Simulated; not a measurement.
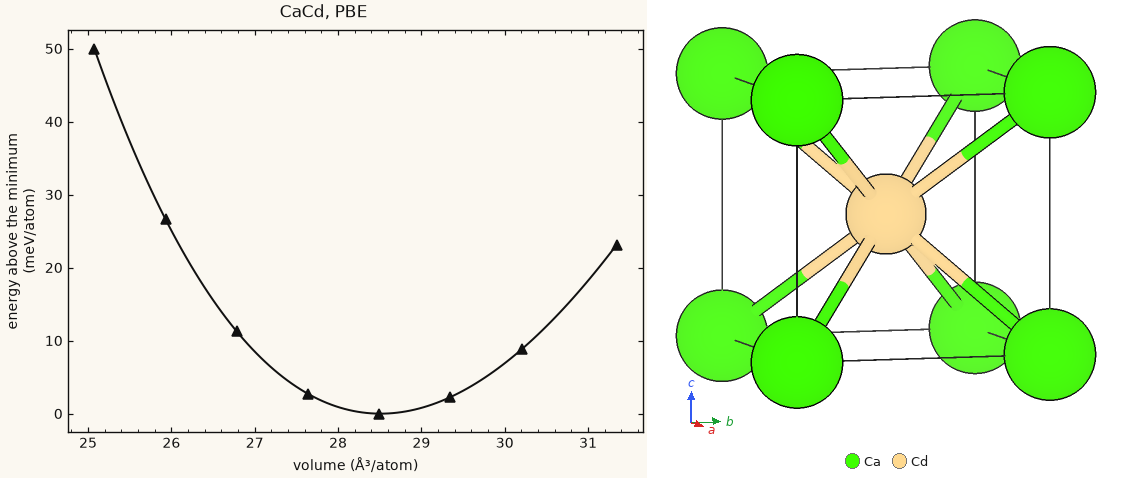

The plot gives the computed energy above the minimum against volume for CaCd, space group Pm-3m (No. 221). The conventional cell is drawn beside the plot.

Starting cell:
```cif
data_structure
_symmetry_space_group_name_H-M 'P 1'
_symmetry_Int_Tables_number 1
_cell_length_a 3.8482
_cell_length_b 3.8482
_cell_length_c 3.8482
_cell_angle_alpha 90.000
_cell_angle_beta 90.000
_cell_angle_gamma 90.000
_cell_volume 56.99
loop_
_atom_site_label
_atom_site_type_symbol
_atom_site_fract_x
_atom_site_fract_y
_atom_site_fract_z
_atom_site_occupancy
Ca1 Ca 0.00000 0.00000 0.00000 1
Cd1 Cd 0.50000 0.50000 0.50000 1
```

Calculation: third-order Birch-Murnaghan fit to density functional energies at scaled volumes of the given relaxed cell, shape and atoms relaxed at each volume (as far as symmetry leaves them free); energies count from the fitted minimum; plane waves with PAW datasets, Γ-centred k mesh. Level: PBE, no spin polarisation.

wave cutoff 420 eV; k mesh 12×12×12; occupations Gaussian; smearing width 0.1 eV.

From this curve and the settings, what does the calculation give for the pressure at the same points?

The pressure falls from 5.25 GPa at volume 25.075 Å³/atom to −2.42 GPa at 31.343 Å³/atom, and changes sign near 28.5 Å³/atom.

```csv
volume (Å³/atom),pressure (GPa)
25.075,5.25
25.930,3.60
26.784,2.20
27.639,1.02
28.494,0.01
29.349,-0.86
30.204,-1.60
31.343,-2.42
```

Wall time of the runs with 2 atoms in the input, where recorded: PBE single point (7 runs), 4 to 5 s each on one thread (processor not recorded); PBE cell relaxation, 22 s on one thread of Arm Neoverse V1. The times give a sense of scale, and aren't a controlled comparison. Some hosts were shared with other jobs. The program was a development build.
